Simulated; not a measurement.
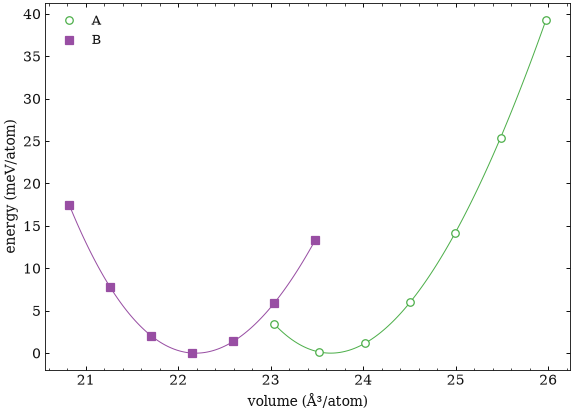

The figure compares two calculations of the energy against volume, each curve from its own zero. The first is for GeSe, space group Fm-3m (No. 225).

The cell holds 2 atoms.

Computed with an electronic-structure code: plane-wave DFT, no spin polarisation; energies at scaled volumes of the given cell, shape and fractions fixed, counted from the fit's minimum, third-order Birch-Murnaghan fit. Level: HSE06.

- k mesh: 6×6×6
- occupations: Fermi–Dirac
- smearing width: 0.05 eV
- potentials: built-in PAW
- wave cutoff: 420 eV
- density cutoff: 1680 eV

In the second, Ge is replaced by Hg on all its sites, which gives HgSe in the same structure.

Which of A and B is the second calculation, and what did the change do?

A. The equilibrium volume rises from 22.19 to 23.65 Å³/atom (+6.6 %) and the bulk modulus rises from 61.2 to 66.2 GPa (+8.2 %).

For HgSe, limits of the calculation: spin-orbit coupling left out, heavy elements.

V0 and the bulk modulus come from third-order Birch–Murnaghan fits.

Of two timed runs behind this (HSE06 equation of state; inputs of 2 atoms), the shorter took 2 min of wall time and the longer 2.9 min, on 2 threads of AMD EPYC 7R13 (Zen 3). The hosts were shared, so the times are rough. The program was a development build.
